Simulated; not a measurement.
Start from this file.

```
Br Cl
1.0
     7.48386    0.00000    0.00000
     0.00000    4.68114    0.00000
     0.00000    0.00000    7.61543
Br Cl
4 4
Direct
  0.00000 0.00000 0.00000
  0.00000 0.00000 0.50000
  0.50000 0.50000 0.00000
  0.50000 0.50000 0.50000
  0.50000 0.21335 0.25000
  0.50000 0.78665 0.75000
  0.00000 0.71335 0.25000
  0.00000 0.28665 0.75000
```

Q: Say what kind of structure these coordinates give.

A: Its composition is BrCl. The space group is Cmcm (No. 63); the lattice is base-centred orthorhombic. In the cell are 4 Br, 4 Cl, which makes 4 formula units. Each Br has two Cl in a linear arrangement at 2.33 Å. Cl bonds to two Br in a bent arrangement at 2.33 Å. The bonds build BrCl chains along [001].

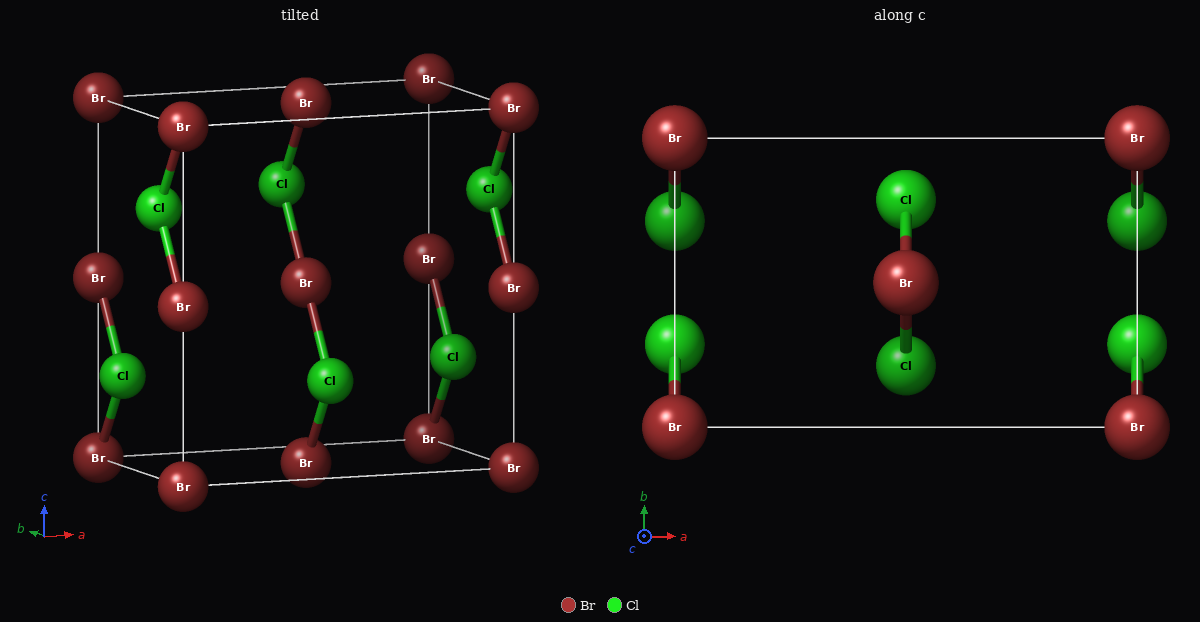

Shown here is a ball-and-stick view of the crystal, taken slightly off an axis and along the c axis. The lines enclose the conventional unit cell; boundary atoms appear with their images.

It goes back to a structure listed in the Materials Project. The cell was then strained or its atoms displaced on purpose. A calculation with the program used it as input.

The LDA single point behind this (4 atoms in its input) took 9.4 s on one thread (processor not recorded). Command: `dft run input.yaml --threads 1 --pin off --max-ram 1228MiB --backend cpu --events-out ev --progress --plain --runs-dir out`. The program was a development build.
